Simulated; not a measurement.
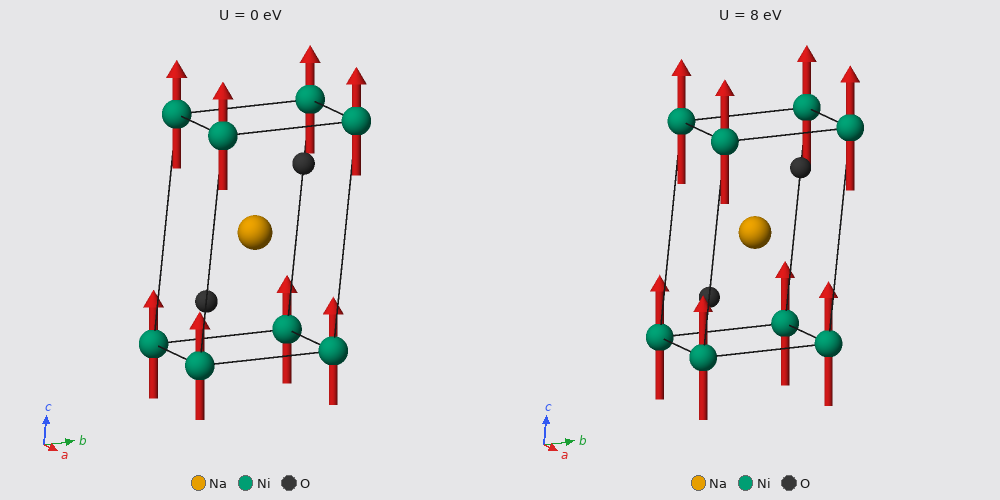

NaNiO₂, α-NaFeO₂ type, space group R-3m (No. 166), a = 2.945 Å, b = 2.945 Å, c = 15.519 Å, α = 90.00°, β = 90.00°, γ = 120.00°. The run's cell of 4 atoms at the smallest and the largest U, with site moments above 0.25 μB as arrows (red up, blue down). The cell is a structure listed in the Materials Project. Other forms of this composition are known.

One fixed geometry was run with a growing Hubbard U on Ni d. Alike in all runs: unnamed code; functional PBEsol; potentials built-in PAW; cutoff 420 eV; k mesh 10 × 10 × 10 on the run's cell of 4 atoms; occupations fermi-dirac, width 0.05 eV; collinear spin, ferromagnetic start; no spin-orbit coupling.

| U (eV) | gap (eV) | mean size of the moment on Ni (μB) | pressure (GPa) |
| --- | --- | --- | --- |
| 0 | metal | 0.74 | -1.2 |
| 1 | ? | ? | ? |
| 2 | metal | 0.89 | -0.3 |
| 3 | metal | 0.97 | 0.5 |
| 5 | metal | 1.16 | 3.0 |
| 6 | metal | 1.25 | 4.6 |
| 8 | metal | 1.41 | 8.0 |

Fill in the row that is left out.

At U = 1 eV the run gave no gap, 0.81 μB on Ni and a pressure of -0.8 GPa. A straight line between the neighbouring rows gives 0.82 μB, which is close.

Total energies at different U can't be compared. Each run keeps the state that it reached from its start, which need not be the lowest.

Caveat: the pressure holds a Pulay correction of +0.7 GPa for the finite cutoff; a cell with one magnetic atom can't hold antiferromagnetic order, which such compounds often take.

Timing: 7 timed runs behind this (inputs of 4 atoms) needed 45 s to 8.1 min of wall time each (median 54 s), on 2 threads of Arm Neoverse N1. Launch command: `dft run input.yaml --threads 2 --pin off --max-ram 5632MiB --backend cpu --events-out ev --progress --plain --runs-dir out`. The hosts were shared, and the program was a development build.
